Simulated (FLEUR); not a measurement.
## Cu: 5 runs along one coordinate

System: Cu (Cmcm, 2 atoms in the cell).
Method: Kohn-Sham DFT of a periodic cell, LDA, all-electron, no spin polarisation (FLEUR MaX-R8.1 (later development tree)).

The 5 runs differ only in the geometry, by an even scaling of the cell at fixed fractional positions. The structure derives from a Materials Project entry.

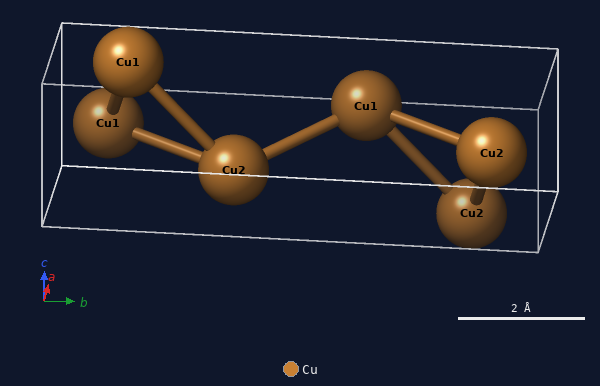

Figure 1. The structure of run 3 (ball-and-stick view of the cell 2 times as large as that of the calculation, set on its symmetry axes, seen at an oblique angle; atoms are numbered from 1 in the order of the input). An atom can appear more than once, as a periodic image.

**Input of run 3**
```
<?xml version="1.0" encoding="UTF-8" standalone="no"?>
<fleurInput fleurInputVersion="0.39">
   <comment>
      Cu                                                                                                  
   </comment>
   <calculationSetup>
      <cutoffs Kmax="4.73" Gmax="14.7" GmaxXC="14.7" numbands="0"/>
      <scfLoop itmax="60" minDistance="0.00001" maxIterBroyd="15" imix="Anderson" alpha="0.05" precondParam="0.0" spinf="2.0" sdNocoIR="T"/>
      <coreElectrons ctail="T" frcor="F" kcrel="0" coretail_lmax="0"/>
      <xcFunctional name="vwn" relativisticCorrections="F"/>
      <magnetism jspins="1"/>
      <soc l_soc="F" theta="0.0" phi="0.0" spav="F"/>
      <expertModes spex="0" secvar="F"/>
      <geometryOptimization l_f="F" forcealpha="1.0" forcemix="BFGS" epsdisp="0.00001" epsforce="0.00001"/>
      <ldaU l_linMix="F" mixParam="0.05" spinf="1.0"/>
   </calculationSetup>
   <cell>
      <bzIntegration valenceElectrons="38.0" mode="hist" fermiSmearingEnergy="0.00183747">
         <kPointListSelection listName="default-1"/>
         <!-- k-points included here -->
         <xi:include xmlns:xi="http://www.w3.org/2001/XInclude" href="kpts.xml"> </xi:include>
      </bzIntegration>
      <!-- symmetry operations included here -->
      <xi:include xmlns:xi="http://www.w3.org/2001/XInclude" href="sym.xml"> </xi:include>
      <bulkLattice scale="1.0000000000">
         <bravaisMatrix>
            <row-1>    2.3025626668695156    -7.5142654075378497     0.0000000000000000</row-1>
            <row-2>    2.3025626668695156     7.5142654075378497     0.0000000000000000</row-2>
            <row-3>    0.0000000000000000     0.0000000000000000     4.6780085620883023</row-3>
         </bravaisMatrix>
      </bulkLattice>
   </cell>
   <atomSpecies>
      <species name="Copper (Cu)" element="Cu" atomicNumber="29">
         <mtSphere radius="2.07" gridPoints="705" logIncrement="0.017"/>
         <atomicCutoffs lmax="9" lnonsphr="9"/>
         <electronConfig flipSpins="F">
            <coreConfig>(1s1/2) (2s1/2) (2p1/2) (2p3/2)</coreConfig>
            <valenceConfig>(3s1/2) (3p1/2) (3p3/2) (4s1/2) (3d3/2) (3d5/2)</valenceConfig>
            <stateOccupation state="(4s1/2)" spinUp="0.500000" spinDown="0.500000"/>
         </electronConfig>
         <energyParameters s="4" p="4" d="3" f="4"/>
         <lo type="SCLO" l="0" n="3" eDeriv="0"/>
         <lo type="SCLO" l="1" n="3" eDeriv="0"/>
         <lo type="SCLO" l="1" n="3" eDeriv="1"/>
         <lo type="SCLO" l="2" n="3" eDeriv="2"/>
         <lo type="SCLO" l="3" n="4" eDeriv="2"/>
      </species>
   </atomSpecies>
   <atomGroups>
      <atomGroup species="Copper (Cu)">
         <relPos label="                   1">-.1338666500 .1338666500 -1.000/4.000</relPos>
         <relPos label="                   2">.1338666500 -.1338666500 1.000/4.000</relPos>
         <force calculate="T" relaxXYZ="TTT"/>
      </atomGroup>
   </atomGroups>
   <output dos="F" band="F" slice="F">
      <checks vchk="F" cdinf="F"/>
      <bandDOS minEnergy="-.5*Htr" maxEnergy="0.5*Htr" sigma="0.015" storeEVData="T"/>
      <vacuumDOS vacdos="F" integ="F" star="F" nstars="0" locx1="0.0" locy1="0.0" locx2="0.0" locy2="0.0" nstm="0" tworkf="0.0"/>
      <unfoldingBand unfoldBand="F" supercellX="1" supercellY="1" supercellZ="1"/>
      <plotting iplot="0" polar="F">
         <plot TwoD="T" vec1="  1.0  0.0  0.0" vec2="  0.0  1.0  0.0" vec3="  0.0  0.0  1.0" zero="  0.0  0.0  0.0" file="plot"/>
      </plotting>
      <chargeDensitySlicing numkpt="0" minEigenval="0.0" maxEigenval="0.0" nnne="0" pallst="F"/>
      <specialOutput eonly="F"/>
      <moessbauerParams electricFieldGradient="T" isomerShift="T" coreHyperfine="T" valenceHyperfine="T"/>
      <magneticCircularDichroism mcd="F" energyLo="-10.0" energyUp="0.0"/>
   </output>
  <!-- We include the file relax.xml here to enable relaxations (see documentation) -->
  <xi:include xmlns:xi="http://www.w3.org/2001/XInclude" href="relax.xml"> <xi:fallback/> </xi:include>
</fleurInput>
```

Command:
```bash
inpgen -f crystal.txt -profile fastHighL; fleur_MPI
```

Run 2 has the same physical settings and fractional positions; its lattice vectors (Å) are:
```
   1.201996   -3.922637    0.000000
   1.201996    3.922637    0.000000
   0.000000    0.000000    2.442039
```

**Results, with one run withheld**

```csv
run,volume per atom (Å³),"free energy per atom, from the lowest run given (meV)"
1,11.274,0.00
2,11.514,?
3,11.994,14.22
4,12.474,44.71
5,12.714,64.76
```

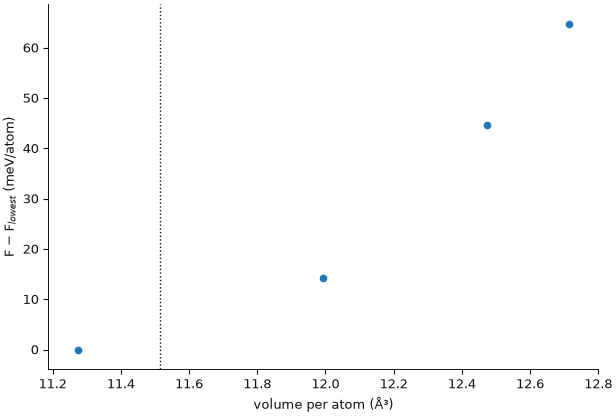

Figure 2. Free energy per atom of the runs given; the dotted line marks run 2.

Estimate the energy of run 2 from the others.

A quadratic polynomial in V^(−2/3) (the Birch–Murnaghan form), fitted to the 4 runs given, misses them by at most 0.10 meV per atom. With x = V^(−2/3) − 0.18981 Å⁻², it reads F = 19.307 − 5193.3 x + 3.3765e+05 x² (meV per atom). At run 2 it gives −0.02 meV per atom, and the run itself gives −0.20. The fit has its minimum at 11.393 Å³ per atom, where V d²F/dV² gives 165 GPa. Cell shape and fractional positions are held, so this is the stiffness under even scaling; the relaxed bulk modulus wasn't computed.

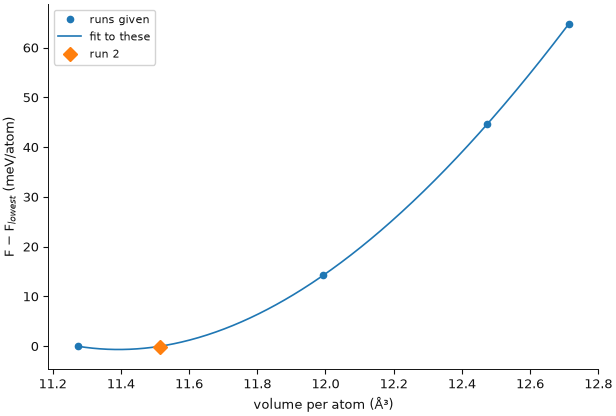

Figure 3. The fit and the withheld run.

**Output (run 2)**
```
Welcome to FLEUR        (www.flapw.de)
      MaX-Release 8.1          (www.max-centre.eu)

 ========== k-point set info ==========
 Selected k-point list: default-1
 k-point list type: mesh
 11 x 11 x 11
 Number of k points: 216

 ------------Calculation Setup---------------------------
 Number of MPI-tasks      :            1
 Number of PE/node        :            1
 Number of OMP-threads    :            1
 Most efficient MPI parallelization for:
           1           2           3           4           6           8           9          12          18          24          27          36          54          72         108         216
 Additional eigenvalue parallelization possible
 Number of basis functions:          360
 Approximate size of matrices (H+S) per k-point:         0.002 GB
 --------------------------------------------------------

 Iteration:     1   Distance:      38.84190822 me/bohr^3

 Iteration:     2   Distance:      28.69436473 me/bohr^3

 Iteration:     3   Distance:       7.97472119 me/bohr^3

 Iteration:     4   Distance:       6.69813697 me/bohr^3

 Iteration:     5   Distance:       1.42369193 me/bohr^3

 Iteration:     6   Distance:       1.36283161 me/bohr^3

 Iteration:     7   Distance:       0.98281262 me/bohr^3

 Iteration:     8   Distance:       0.20010013 me/bohr^3

 Iteration:     9   Distance:       0.05483460 me/bohr^3

 Iteration:    10   Distance:       0.00366234 me/bohr^3

 Iteration:    11   Distance:       0.00196819 me/bohr^3

 Iteration:    12   Distance:       0.00015048 me/bohr^3

 Iteration:    13   Distance:       0.00007621 me/bohr^3

 Iteration:    14   Distance:       0.00001204 me/bohr^3

 Iteration:    15   Distance:       0.00000345 me/bohr^3

 ********************************************************************
 Run finished successfully
 Stop message:
   all done
 ********************************************************************
```

Cost: 5 timed runs behind this (LDA equation of state; inputs of 2 atoms) took 1.7 to 2 min of wall time each (median 1.9 min), on one thread of Arm Neoverse V2. The hosts were shared with other jobs, which can slow a run.
